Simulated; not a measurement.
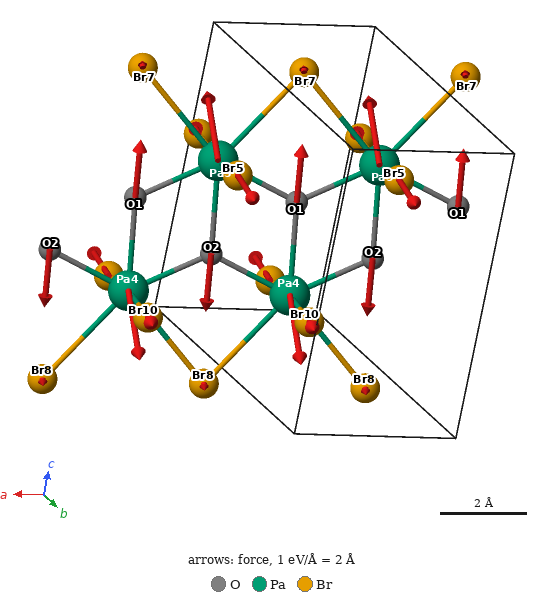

Starting geometry of a crystal of PaBr3O (set up in C2/m) with the computed forces as red arrows. Style: ball-and-stick. Shown: the cell of the calculation, repeated 2 × 1 × 1 with one cell outlined, from a free direction.

The start is a measured structure.

All numbers below come from DFT, PAW plane waves, r2SCAN.

Input
```yaml
crystal:
  lattice:
    - [0.0, 3.862926, 0.0]
    - [8.437863, -1.931463, 0.0]
    - [3.739484, 0.0, -8.530929]
  atoms:
    - { symbol: O, position: [0.731, 0.462, 0.579] }
    - { symbol: O, position: [0.269, 0.538, 0.421] }
    - { symbol: Pa, position: [0.196, 0.392, 0.6849] }
    - { symbol: Pa, position: [0.804, 0.608, 0.3151] }
    - { symbol: Br, position: [0.33, 0.66, 0.7505] }
    - { symbol: Br, position: [0.67, 0.34, 0.2495] }
    - { symbol: Br, position: [0.6169, 0.2338, 0.9341] }
    - { symbol: Br, position: [0.3831, 0.7662, 0.0659] }
    - { symbol: Br, position: [0.0479, 0.0958, 0.6497] }
    - { symbol: Br, position: [0.9521, 0.9042, 0.3503] }
  symmetry: { tolerance: 0.0003 }
kpoints:
  mp_grid: { grid: [6, 6, 2], shift: [0, 0, 0] }
magnetization:
  spin_polarized: false
scf:
  occupations: { method: fermi_dirac }
  lower_state_search: "off"
hamiltonian:
  pseudopotentials: { kind: paw }
  xc: r2scan
basis:
  ecutwfc: 500
  fft_grid_basis: typed
relax:
  max_steps: 60
  cell: { p_target: 0.0 }
  f_tol: 0.03
output:
  forces: true
  stress: true
  eigenvalues: true
  bader: false
  populations: true
  elf: true
  write_potential: true
  volumetric_format: npy
  dos:
    e_range: [-12, 8]
    de: 0.05
    projected: { site_lists: { Br: [Br], O: [O], Pa: [Pa] } }
  write_density: true
checkpoint:
  read: saved_state
```

Command:
```bash
dft run input.yaml --threads 2 --pin off --max-ram 3584MiB --backend cpu --events-out ev --progress --plain --runs-dir out
```

Question: Is this structure relaxed? If not, where do the atoms go?

Answer: It isn't relaxed: the largest force vector, on Pa atoms, is 1.17 eV/Å. The final displacements have little in common with the starting forces (cosine between the two patterns −0.08). Over 21 accepted moves (25 points after the start) the energy falls by 0.547 eV per cell of the calculation. Largest force component: 1.2 eV/Å at the start, 0.009 eV/Å at the end. The pressure goes from 5.60 to 0.01 GPa. The line search rejected the trial steps at points 13, 15, 21 of the run, counted from 0. At 1 point the geometry stayed and the basis and grid were re-selected for the new cell (energy shift of 5.7 meV per cell of the calculation at most each time). The largest moves relative to the cell, 0.97 Å, are those of Br5 and Br6. Br6 goes roughly along [−1 −2 2]. Largest moves by element: Br 0.97 Å, Pa 0.30 Å, O 0.05 Å. Cell: a 3.863 → 4.012 Å (+3.9 %), b 8.656 → 8.942 Å (+3.3 %), c 9.315 → 9.979 Å (+7.1 %), α 67.0° → 62.2°. Volume +10.1 %. Near-neighbour distances that change, for instance: Pa3–Br5 2.568 → 2.662 Å, O1–Pa4 2.265 → 2.322 Å, Pa3–Br7 2.900 → 2.954 Å, O1–Pa3 2.141 → 2.188 Å. Among the angles between lasting bonds that change: Pa3–O1–Pa3 128.9° → 132.9°, Pa3–Br7–Pa3 83.5° → 85.5°. The space group stays C2/m (No. 12). The run took 17 min on 2 threads of Arm Neoverse V1, with other jobs on the host, peak memory 1.5 GiB.
